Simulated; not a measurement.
**A point defect in GaAs: densities and their changes**

Supercell: a = 9.55 Å, b = 9.55 Å, c = 13.67 Å, α = 109.40°, β = 109.40°, γ = 92.81°.

Method: DFT PBE, scalar-relativistic, plane waves, PAW.

Core electrons are frozen (PAW), so the maps are meaningful between the atoms, not at the nuclei.

Part 1: The defect

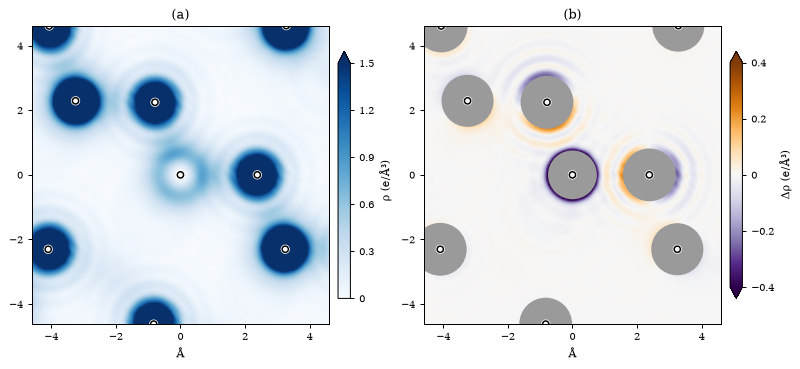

A point defect in GaAs, in a 48-site supercell (relaxed): (a) valence pseudo-density and (b) its difference from the perfect crystal, on a plane through the defect site (centre) and two of its neighbours; periodic copies of the defect may show near the edges. Circles mark nuclei; grey discs cover the cores in (b).

Host space group P6_3mc; k mesh 2×2×2, Gaussian smearing of 0.05 eV; spin-polarised. The host cell comes from a database of computed structures, not from a measurement. The defect started at one place with small seeded moments; other sites and spin states weren't tried.

> Which defect is it: P on an arsenic site, interstitial Li or an arsenic vacancy?

P on an arsenic site: the site holds an atom whose density differs from that of its host twins. Counted by group, the number of valence electrons is unchanged (the map also holds the semicore shells that the PAW files keep).

Part 2: States near the Fermi level

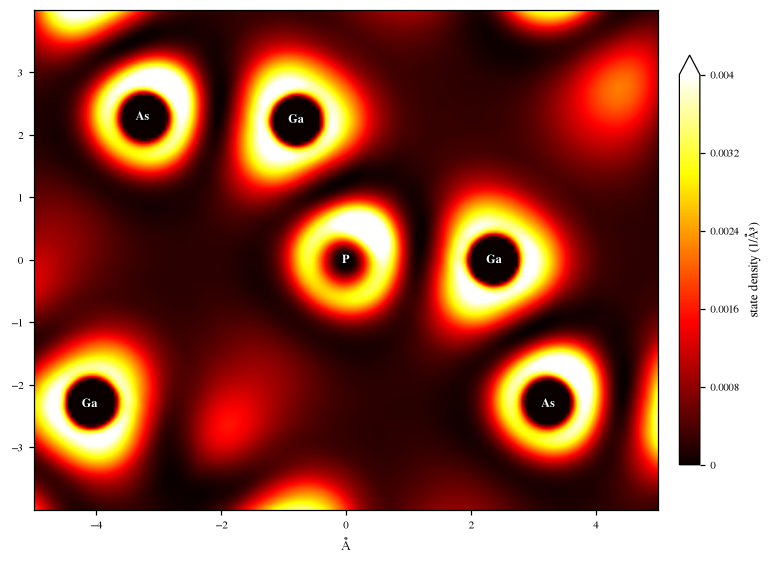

P on an arsenic site in GaAs (48-site supercell, relaxed). Density of the Kohn–Sham states between +0.23 and +0.84 eV from the Fermi level (set midway between the highest filled and lowest empty level), scaled to one electron: a map on a plane through the defect site (centre) and two of its neighbours; periodic copies of the defect may show near the edges.

> Is this a localised defect state, and where does it sit?

The state is spread over much of the cell: about 10 % lies on the five atoms within 2.4 Å of the site, out of 48.
Shares are sums over atomic cells sized by the Bader volumes.
Projected on a minimal set of atomic orbitals, a measure other than the cells, its character is Ga 4s (50 %), As 4s (30 %) and Ga 4p (15 %).
The window holds 0.5 one-electron states a cell.
The perfect supercell's gap on this k mesh is 0.5 eV (semilocal functionals narrow gaps, and a coarse mesh can miss the band edges).

Part 3: Changing the charge

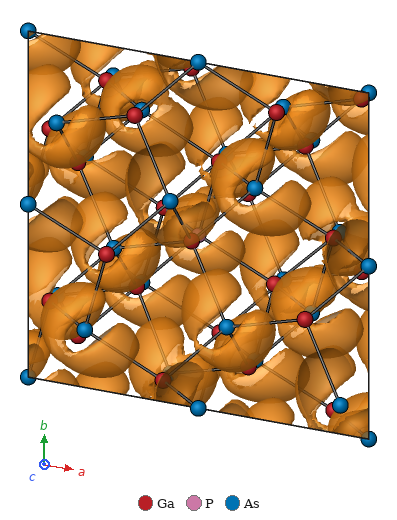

*P on an arsenic site in GaAs (48-site supercell, charge +1 at the neutral defect's positions). Change of density from the neutral defect, for each electron removed, positive where density is lost: orange surfaces at +0.002, none at −0.002 1/Å³, in the supercell (defect at the centre) seen along the c axis (the regions close to the nuclei are left out). Cores are masked to 0.8 Å (Ga), 0.8 Å (P) and 0.8 Å (As).*

Host space group P6_3mc; k mesh 2×2×2, Gaussian smearing of 0.05 eV; spin-polarised; the charge is compensated by a uniform background, with no correction for the cell's size. The host cell comes from a database of computed structures, not from a measurement. The defect started at one place with small seeded moments; other sites and spin states weren't tried.

> Where does the charge come from or go?

The map is the change of the whole density, so it holds the host's screening as well as the carrier: under 10 % of it stands above the even share that like atoms far from the site hold, and under 10 % lies on the five atoms within 2.4 Å of the site, out of 48.
- Shares are sums over atomic cells sized by the Bader volumes.
- Neither charge state keeps a moment in this calculation; in the one with an odd electron count both spins share partly filled bands, which isn't shown to be the ground state.
- The charged cell has no gap at its Fermi level and the moment changes by less than the charge: the charge is exchanged largely with partly filled bands or levels, so in this small cell it isn't a clean charge state of the defect, whatever the isolated defect does.

Run times: 4.8 min (neutral defect), 34 s (perfect supercell), 8.3 min (state densities) and 4.8 min (charged defect), on 8 threads of Arm Neoverse V1, on a shared host.
